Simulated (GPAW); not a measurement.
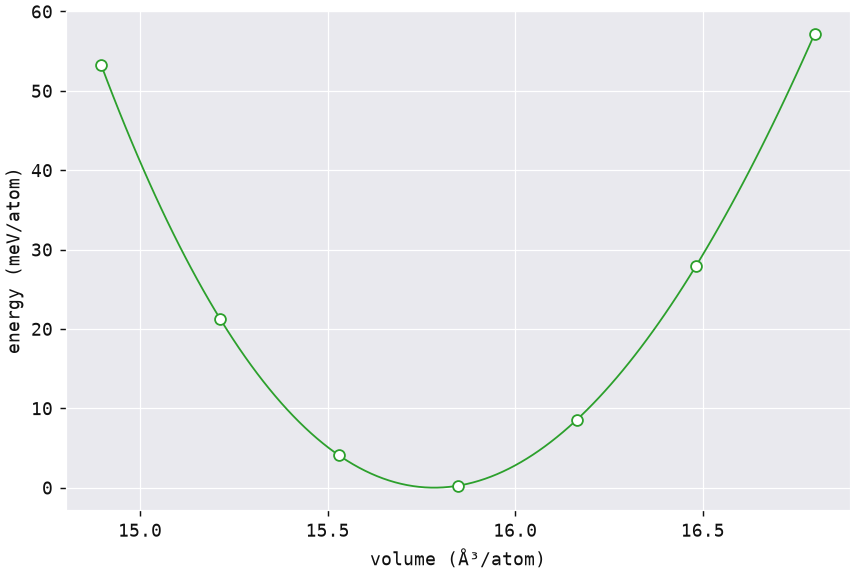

The picture above shows the energy against volume.

Method: PAW DFT in plane waves, on a grid or in atomic orbitals, no spin polarisation; energies at scaled volumes of the given cell, shape and fractions fixed, counted from the fit's minimum, third-order Birch-Murnaghan fit (GPAW 26.7.0). Level: RPBE with D3.

For which of these solids was it computed?
A. SnTe, Fm-3m (No. 225)
B. W, Im-3m (No. 229)
C. InP, F-43m (No. 216)

B, W: energy from 0.24 meV/atom to 57.20 meV/atom, V0 15.78 Å³/atom, B0 311 GPa. The others give: InP, energy from 0.00 meV/atom to 55.36 meV/atom, V0 26.18 Å³/atom, B0 60.1 GPa; SnTe, energy from 0.05 meV/atom to 46.46 meV/atom, V0 32.62 Å³/atom, B0 37.3 GPa.

Timing: 3 timed runs behind this (RPBE+D3 equation of state) needed 50 to 91 s of wall time each, on one thread of various Arm Neoverse and Intel Xeon processors. The hosts were shared, so the times are rough.
